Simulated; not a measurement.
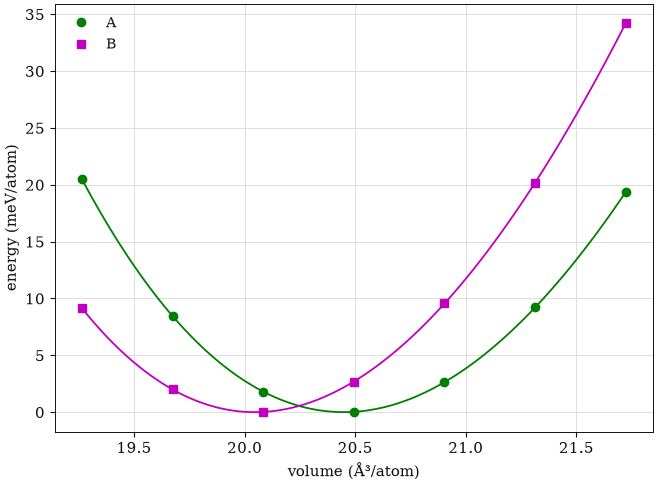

The figure compares two calculations of the energy against volume, each curve from its own zero. The first is for AlP, space group P6_3mc (No. 186).

The cell holds 4 atoms.

Method: all-electron LAPW DFT, no spin polarisation; energies at scaled volumes of the given cell, shape and fractions fixed, counted from the fit's minimum, third-order Birch-Murnaghan fit. Level: PBEsol.

k mesh 8×8×4; occupations Fermi–Dirac; smearing width 0.05 eV; potentials all electron LAPW, scalar relativistic; program settings basis error eV/atom 0.002.

In the second, the level changes from PBEsol to LDA.

**Which of A and B is the second calculation, and what did the change do?**

B. The equilibrium volume falls from 20.45 to 20.05 Å³/atom (−2.0 %) and the bulk modulus rises from 86.5 to 89.7 GPa (+3.7 %).

For both, limits of the calculation: the atomic fractions, and in a volume scan the shape, are frozen while scaling, which makes layered, chain and framework solids too stiff.

V0 and the bulk modulus come from third-order Birch–Murnaghan fits.

Wall-clock times with 4 atoms in the input: LDA equation of state, 6.3 min; PBEsol equation of state, 6.5 min. They ran on 2 threads of Intel Xeon at 2.5 GHz (Skylake/Cascade Lake). This isn't a like-for-like benchmark. The hosts were shared, and the program was a development build.
